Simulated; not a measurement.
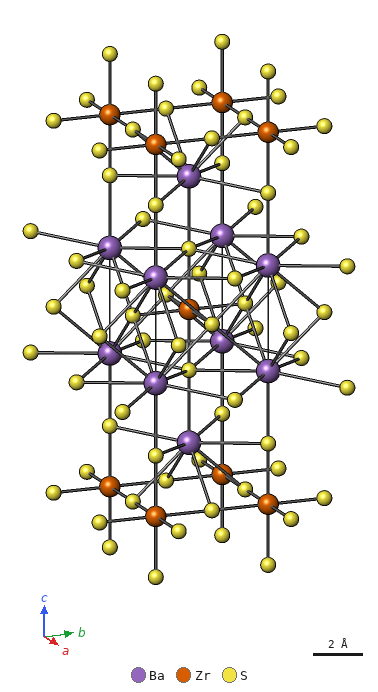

This is a crystal of Ba2ZrS4 (set up in I4/mmm). Style: ball-and-stick. Shown: the conventional cell (2 times the calculation's cell), slightly off an axis. Lengths and directions refer to the drawn axes.

The calculation used an electronic-structure code, DFT r2SCAN, scalar-relativistic, plane waves, PAW. Settings: plane-wave cutoff 500 eV; k-point mesh 8 × 8 × 8; occupations gaussian; smearing width 0.02 eV; no spin polarisation.

Change: The volume is changed by −3.0 %. The cell's shape and the atoms are relaxed at that volume.

Input file:
```yaml
crystal:
  lattice:
    - [-2.4654536477, 2.4654536477, 7.8328908281]
    - [2.4654536477, -2.4654536477, 7.8328908281]
    - [2.4654536477, 2.4654536477, -7.8328908281]
  atoms:
    - { symbol: Ba, position: [0.6418805363, 0.6418805363, 0.0] }
    - { symbol: Ba, position: [0.3581194637, 0.3581194637, 0.0] }
    - { symbol: Zr, position: [0.0, 0.0, 0.0] }
    - { symbol: S, position: [0.5, 0.0, 0.5] }
    - { symbol: S, position: [0.0, 0.5, 0.5] }
    - { symbol: S, position: [0.8368364184, 0.8368364184, 0.0] }
    - { symbol: S, position: [0.1631635816, 0.1631635816, 0.0] }
basis:
  ecutwfc: 500
kpoints:
  mp_grid: { grid: [8, 8, 8] }
hamiltonian:
  xc: r2scan
scf:
  occupations: { method: gaussian, width: 0.02 }
output:
  forces: true
  stress: true
  eigenvalues: true
relax:
  adjacent_minimum: "off"
  f_tol: 0.01
  max_steps: 30
  cell: { stress_tol: 0.1, fix: [volume] }
```

Run as
```bash
dft run input.yaml --threads 2 --pin off --max-ram 5120MiB --backend cpu --events-out ev --progress --plain --runs-dir out
```

### What does the calculation give for the changed structure?

Cell: a = b 4.981 → 4.933 Å (−1.0 %), c 15.826 → 15.654 Å (−1.1 %). Volume −3.0 %. The largest moves relative to the cell, 0.016 Å, are those of S6 and S7. S7 goes along +c. Ba and Zr stay in place. Some distances before and after: Ba–S 3.085 → 3.036 Å, Ba–S 3.353 → 3.319 Å, Ba–S 3.538 → 3.505 Å, S–Zr 2.491 → 2.466 Å. The space group stays I4/mmm (No. 139). Energy change: +5.0 meV per atom. The pressure goes from 0.0 to 2.0 GPa.

Wall-clock times with 7 atoms in the input: r2SCAN fixed-volume relaxation, 79 s; r2SCAN single point, 2.1 min. They ran on 2 threads of Arm Neoverse V2. This isn't a like-for-like benchmark. The hosts were shared, so the times are rough. The program was a development build.
